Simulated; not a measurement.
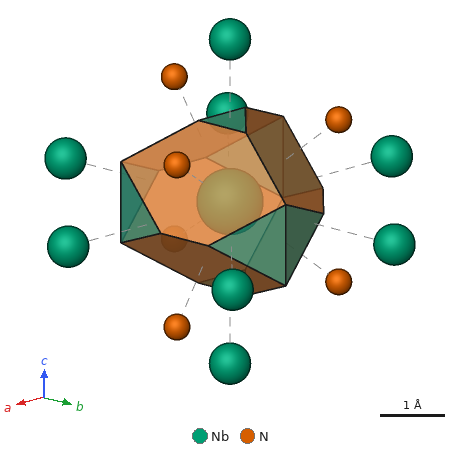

Voronoi–Dirichlet polyhedron, computed geometrically; every face belongs to one neighbour and no atomic radii are used. Central atom: Nb (1b) in NbN; faces take the colour of the neighbour behind them. Origin: coordinates from a relaxation with the program, DFT r2SCAN, scalar-relativistic, plane waves, PAW.

NbN, space group P-6m2 (No. 187), a = 2.953 Å, b = 2.953 Å, c = 2.876 Å, α = 90.00°, β = 90.00°, γ = 120.00°

| site | Wyckoff | x | y | z |
| --- | --- | --- | --- | --- |
| Nb | 1b | 0.0000 | 0.0000 | 0.5000 |
| N | 1e | 0.6667 | 0.3333 | 0.0000 |

> How many faces does the cell have, and of which kinds?

14 faces, index ⟨8,0,0,6⟩.

> What is the volume of this Voronoi cell?

10.9 Å³, equal to the mean volume per atom.

> Tabulate the neighbours by distance and solid angle.

| neighbour | faces | distance (Å) | solid angle (% of sphere) |
| --- | --- | --- | --- |
| N | 6 | 2.23 | 82.2 |
| Nb | 2 | 2.88 | 2.3 |
| Nb | 6 | 2.95 | 15.5 |

Timing: the r2SCAN cell relaxation behind this (2 atoms in its input) took 53 s of wall time on one thread of Intel Xeon Platinum 8488C (Sapphire Rapids). The host was shared with other jobs. The program was a development build.
